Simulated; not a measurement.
System: Zr, space group P6_3/mmc (No. 194).

Structure:
```xyz
2
Lattice="3.2320 0.0000 0.0000 -1.6160 2.7990 0.0000 0.0000 0.0000 5.1470" Properties=species:S:1:pos:R:3 pbc="T T T"
Zr    0.0000    1.8660    1.2868
Zr    1.6160    0.9330    3.8603
```

Method: periodic Kohn-Sham DFT of a crystal at fixed atoms, scaled to the stated factor times the given cell; pressure positive in compression, energy less spherical unpolarised free atoms. Level: PBE.

| setting | value |
| --- | --- |
| method | all-electron LAPW |
| relativity | scalar |
| k mesh | 13×13×7 |
| occupations | Fermi–Dirac |
| smearing width | 0.03 eV |
| basis error target | 0.25 (meV/atom) |
| nucleus | Gaussian |

V(given) is 23.28 Å³/atom.

What does the calculation give for the energy less free atoms and pressure against V/V(given)? The V/V(given) takes the values 0.941, 0.980, 1.000, 1.020, 1.060.

A third-order Birch–Murnaghan fit gives V0 = 23.40 Å³/atom, B0 = 93.3 GPa and B′ = 3.3. The energy less free atoms is −7.2696 eV/atom at V/V(given) 0.941 and −7.2819 eV/atom at 1.060; the lowest computed point is at V/V(given) 1.000 (−7.3005 eV/atom). The pressure falls from 6.9 GPa at V/V(given) 0.941 to −4.6 GPa at 1.060, and changes sign near 1.005.

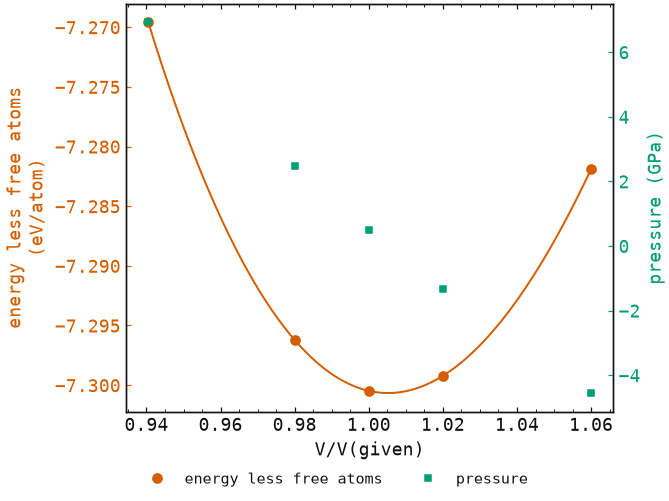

Limits of the calculation: the atomic fractions, and in a volume scan the shape, are frozen while scaling, which makes layered, chain and framework solids too stiff.

Time and hardware: 5 timed runs behind this (inputs of 2 atoms) took 11 to 19 s of wall time each (median 13 s), on one thread of Intel Xeon 6975P-C (Granite Rapids). Launch command: `dft run input.yaml --threads 1 --pin off --max-ram 2048MiB --backend cpu --events-out ev --progress --plain --runs-dir out`. The hosts were shared, and the program was a development build.
